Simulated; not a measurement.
```yaml
crystal:
  lattice:
    - [4.22000, 0.00000, 0.00000]
    - [0.00000, 4.22000, 0.00000]
    - [0.00000, 0.00000, 4.22000]
  atoms:
    - { symbol: Ta, position: [0.00000, 0.00000, 0.00000] }
    - { symbol: Ta, position: [0.50000, 0.50000, 0.00000] }
    - { symbol: Ta, position: [0.50000, 0.00000, 0.50000] }
    - { symbol: Ta, position: [0.00000, 0.50000, 0.50000] }
```

Space group Fm-3m; the program warned that a starting moment wasn't kept; spin-polarised, but the moments vanished.

Method: DFT, PBE, PAW with the program's default frozen-core files, scalar-relativistic.

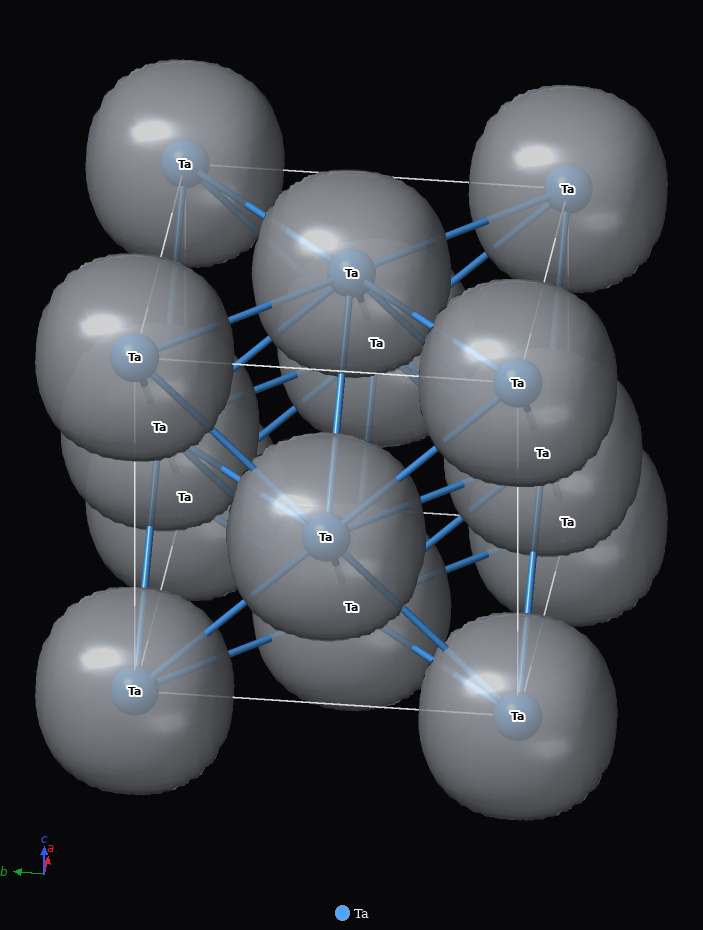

Ta. Isosurface of the valence electron density at 0.4 e/Å³ (grey), seen at an oblique angle. Sticks mark near contacts.

The density is the valence pseudo-density of a PAW calculation; it isn't the true density close to the nuclei.

Which contacts does the surface bridge?

At this value the density breaks into separate islands; it holds about 75 % of the electrons treated as valence (semicore included). It bridges none of the near contacts. It is pinched off along the shortest Ta–Ta (2.98 Å) contacts. On the grid the lowest density along these lines, outside the cores, is 0.27 e/Å³ (Ta–Ta, 2.98 Å).

The run behind this took 3.7 s of wall time on one thread of Arm Neoverse V2, with a peak memory of 0.26 GiB. The command was `dft run input.yaml --threads 1 --pin off --max-ram 3072MiB --backend cpu --events-out ev --progress --plain --runs-dir out`. The host was shared, so the time is rough. The program was a development build.
